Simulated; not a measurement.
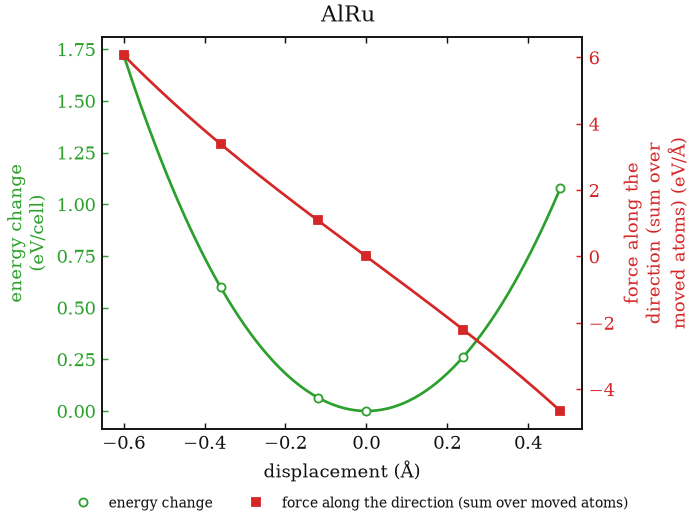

Plotted: energy change and force along the direction (sum over moved atoms) against displacement for AlRu, space group Pm-3m (No. 221).

Structure:
```
CELL_PARAMETERS angstrom
-2.97641 2.97641 2.97641
2.97641 -2.97641 2.97641
2.97641 2.97641 -2.97641
ATOMIC_POSITIONS crystal
Al 0.50000 0.50000 0.00000
Al 0.00000 0.00000 0.00000
Al 0.00000 0.50000 0.50000
Al 0.50000 0.00000 0.50000
Ru 0.50000 0.50000 0.50000
Ru 0.00000 0.00000 0.50000
Ru 0.00000 0.50000 0.00000
Ru 0.50000 0.00000 0.00000
```

How it was computed, with an electronic-structure code: one atom of a crystal moved along a line, all else fixed, by plane-wave density functional theory with PAW datasets, free energies less that of the undisturbed cell; scalar-relativistic. Level: PBEsol, no spin polarisation.

wave cutoff 420 eV; k mesh 14×14×14; occupations Gaussian; smearing width 0.15 eV; k shift (0, 0, 0) (mesh steps); start relaxed; moved atom 1; direction (0, 0, 1) (Cartesian unit vector).

Does the undistorted structure sit at the bottom of the curve?

Yes: the energy rises on both sides of the starting structure, which is therefore a minimum along this path.

Read off the course of the force along the direction (sum over moved atoms).

It falls from 6.1 eV/Å at displacement −0.60 Å to −4.7 eV/Å at 0.48 Å, and changes sign near 0.00 Å.

Timing: 6 of the runs behind this (PBEsol single point; inputs of 8 atoms) took 12 to 34 s of wall time each (median 33 s), on one thread of AMD EPYC 9R45 (Zen 5). Launch command: `dft run input.yaml --threads 1 --pin off --max-ram 2560MiB --backend cpu --events-out ev --progress --plain --runs-dir out`. The hosts were shared, so the times are rough. The program was a development build.
